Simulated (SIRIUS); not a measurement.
System: MgTe.

```
Te Mg
1.0
     6.46400    0.00000    0.00000
     0.00000    0.00000   -6.46400
     0.00000    6.46400    0.00000
Te Mg
4 4
Direct
  0.25000 0.75000 0.25000
  0.75000 0.75000 0.75000
  0.75000 0.25000 0.25000
  0.25000 0.25000 0.75000
  0.50000 0.50000 0.00000
  0.00000 0.50000 0.50000
  0.00000 0.00000 0.00000
  0.50000 0.00000 0.50000
```

Space group F-43m; a cell that goes back to a database of computed crystals (as listed there, or changed since), not necessarily the ambient phase.

The calculation used Kohn-Sham DFT of a periodic cell, PBE, all-electron FP-LAPW in SIRIUS 7.12.0.

Predict the electron density between the atoms.

Answer. Mg–Te (2.80 Å): ρ at the midpoint is about 0.31 e/Å³.

Does the calculation give a band gap?

Answer. It is gapped, with a Kohn–Sham gap of 2.4 eV on the k-point mesh, an upper bound to the gap of this method.

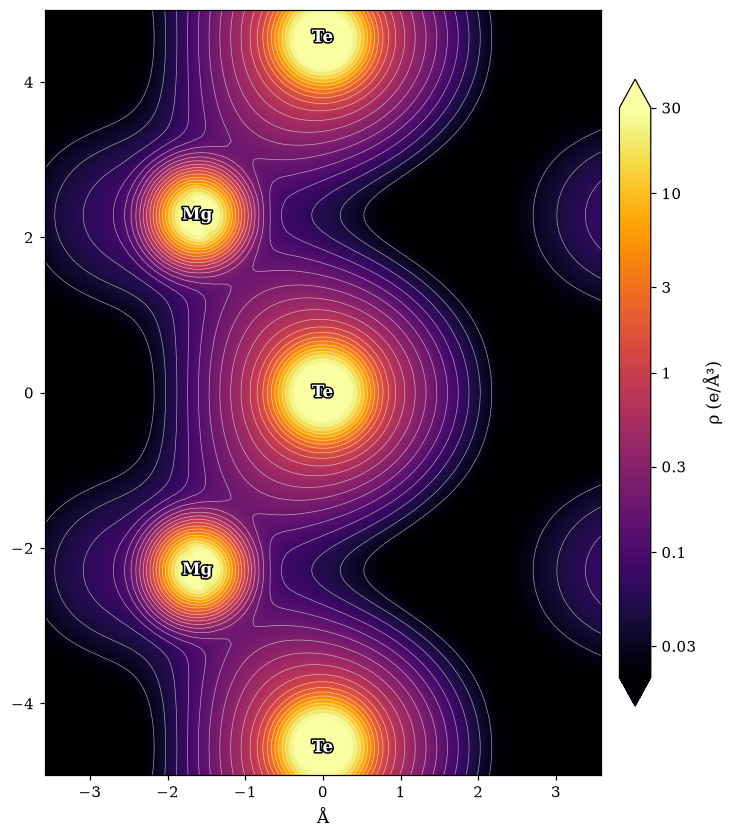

Computed electron density on the (011) plane of the conventional cell. 

The calculation treats all electrons.

Cost: the PBE band structure behind this (2 atoms in its input) took 83 s (wall time) on one thread of Arm Neoverse V1. The host was shared with other jobs, which can slow a run.
